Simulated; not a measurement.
Here is a crystal structure:

```
Ta S
1.0
     3.35000    0.00000    0.00000
    -1.67500    2.90119    0.00000
     0.00000    0.00000    5.80140
Ta S
1 2
Direct
  0.00000 0.00000 0.00000
  0.33333 0.66667 0.25000
  0.66667 0.33333 0.75000
```

> Describe what this structure looks like.

The formula is TaS₂. Space group: P-3m1 (No. 164). Lattice: primitive hexagonal. Structure type: cadmium iodide (CdI₂, 1T) type. One cell contains 1 Ta, 2 S, 3 atoms in all. The Ta atoms are each bonded to six S in an octahedral arrangement at 2.42 Å. Each S is bonded to three Ta in a trigonal pyramidal arrangement at 2.42 Å. Some metal-metal contacts may not be counted. The contacts within bonding distance build TaS2 layers parallel to (001).

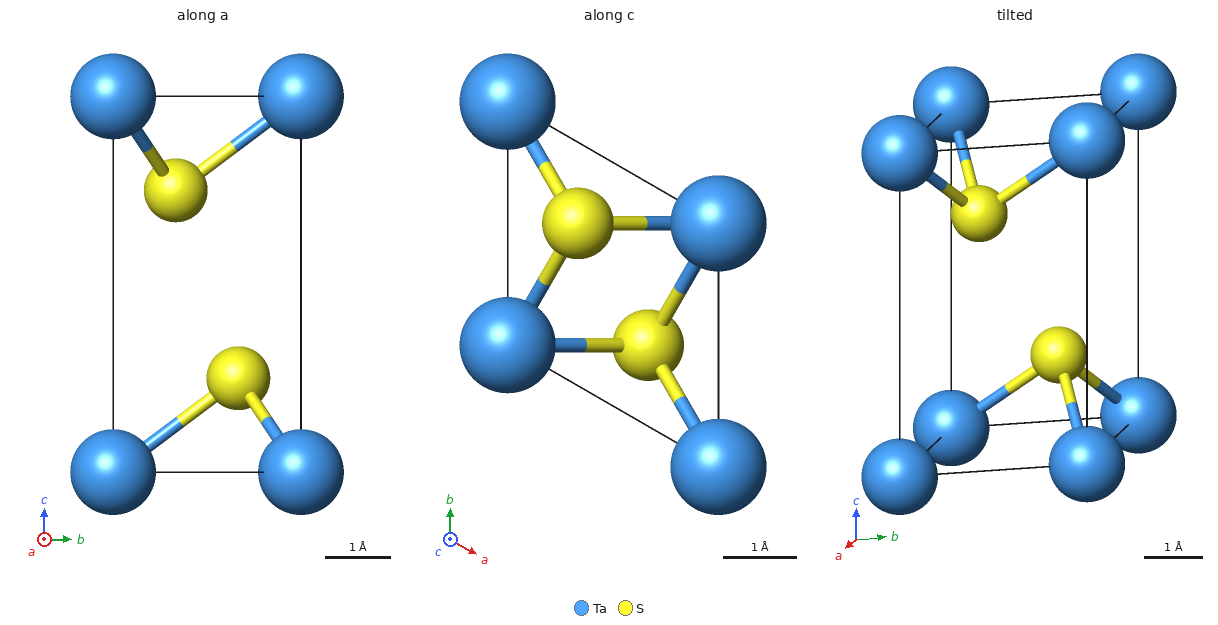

Shown here is a ball-and-stick view of the crystal, taken along the a axis, along the c axis and slightly off an axis. The edges of the conventional unit cell are marked. Colours: tantalum blue, sulfur yellow.

It goes back to a structure as deposited in the Crystallography Open Database. The cell was then strained or its atoms displaced on purpose. It was run through an electronic-structure code as a DFT input.

At this level of theory the cell isn't at rest (compressed, at 11 GPa and forces up to 1.5 eV/Å), so its distances can differ from those at equilibrium, the more so the softer the solid.

Time and hardware: the run behind this (3 atoms in its input) needed 11 s of wall time on one thread of Intel Xeon 6975P-C (Granite Rapids), with a peak memory of 0.73 GiB. The command was `dft run input.yaml --threads 1 --pin off --max-ram 6144MiB --backend cpu --events-out ev --progress --plain --runs-dir out`. The host was shared, so the time is rough. The program was a development build.
